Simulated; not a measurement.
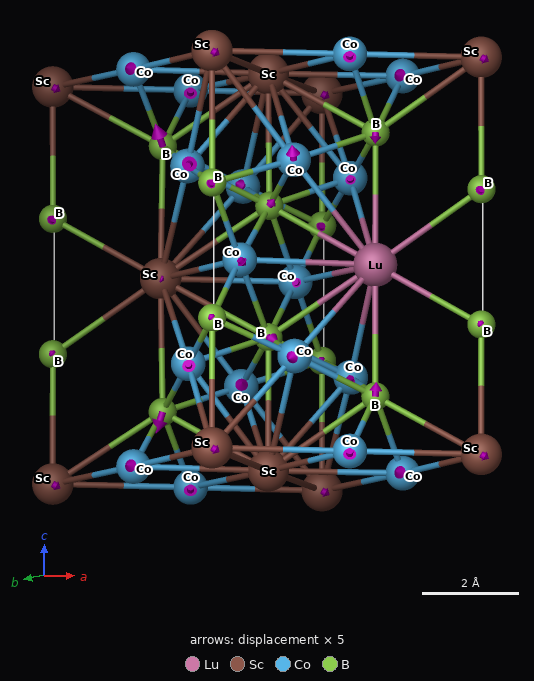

This is a relaxation of solid LuSc3Co12B8 (set up in P1). The starting structure is drawn; purple arrows show the displacements (the part carried along by the change of the cell is left out), 5 times their true length.

Style: ball-and-stick. Shown: the cell of the calculation, from a free direction.

All numbers below come from an electronic-structure code, DFT PBEsol, scalar-relativistic, plane waves, PAW. Settings: plane-wave cutoff 420 eV; k-point mesh 4 × 4 × 4; occupations gaussian; smearing width 0.05 eV; no spin polarisation; cell and atoms relaxed; force threshold 0.03 eV/Å; at most 45 steps.

**What happened in the run?**

The energy falls by 7.9 meV per atom in 5 accepted moves (6 points after the start). The largest force component goes from 0.93 to 0.021 eV/Å. The pressure goes from 0.47 to −0.01 GPa. The SCF was repeated once at an unchanged geometry on a basis and grid sized afresh for the cell, which shifted the energy by less than 0.05 meV per atom at most. The atom that moves furthest relative to the cell is a B atom (0.11 Å along [−1 −1 1]). By element the largest moves are B 0.11 Å, Co 0.09 Å, Sc 0.04 Å, Lu 0.02 Å. The drawn cell changes at constant volume: a = b 5.675 → 5.673 Å (0.0 %), c 8.393 → 8.369 Å (−0.3 %), γ 117.3° → 116.9°. Near-neighbour distances that change, for instance: Co–Sc 2.891 → 2.795 Å, B–Sc 2.829 → 2.737 Å, Co–Co 2.499 → 2.410 Å, B–Sc 2.813 → 2.896 Å. The run took 4.5 min on 8 threads of Arm Neoverse V2 (shared host), peak memory 2.6 GiB.

Limits of the set-up: an element that often carries a moment was run without spin polarisation.
